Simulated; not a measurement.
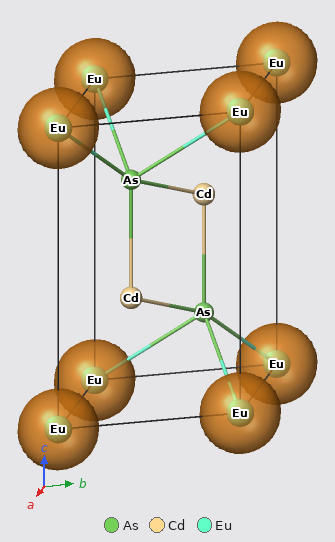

*EuCd2As2. Isosurface of the spin density (up minus down) at +0.15 e/Å³ (orange), seen slightly off an axis. Sticks mark near contacts.*

Space group P-3m1; a structure from a database of computed crystals, not necessarily the ambient phase; started from the EuCd2As2 prototype, which need not be the ambient phase; changed on purpose from its base cell (volume × 1.040); no Hubbard U on the f states and no spin–orbit coupling; spin-polarised.

All numbers below come from DFT PBE, scalar-relativistic, plane waves, PAW.

Describe the spin distribution.

The spin density sits on Eu: +6.8 μB in one cell of 5 atoms: parallel moments, as they must be, since the calculation's own cell holds one magnetic site. The cell of the calculation (5 atoms) carries 7.0 μB of net spin moment.

Run time: the PBE fixed-volume relaxation behind this (5 atoms in its input) took 45 s (wall time) on 4 threads of Arm Neoverse V2, with a peak memory of 0.77 GiB. The host was shared, so the time is rough. The program was a development build.
